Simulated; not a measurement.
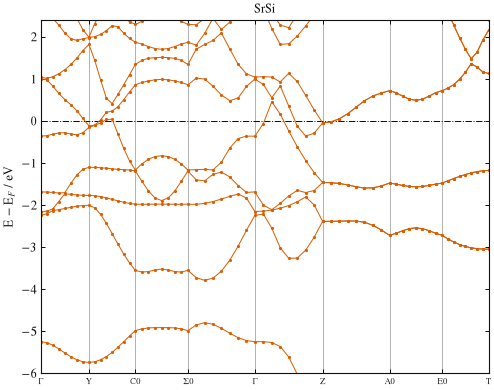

Band structure. Energies are counted from the Fermi level. The path runs straight from each named point to the next.

The material is SrSi, space group Cmcm (No. 63), 4 atoms in the cell.

Method: DFT, PBE, all-electron PAW with datasets made for the crystal, scalar-relativistic, no spin polarisation, 9×9×10 k mesh, 220 eV cutoff.

**Metal, semiconductor or insulator?**

A metal: bands cross the Fermi level along this path.

**Which levels at Γ lie nearest to the Fermi level?**

At Γ the nearest levels lie 0.37 eV below and 0.99 eV above the Fermi level.

**By band count a gap could open at this filling. What closes it?**

The last band that the electron count would fill rises to 0.45 eV above the Fermi level between Γ and Z, leaving holes there, and the next band dips to 0.37 eV below it between Γ and Z, holding electrons: an overlap of 0.82 eV.

Timing: the run behind this (4 atoms in its input) took 40 s (wall time) on one thread (processor not recorded). The program was a development build.
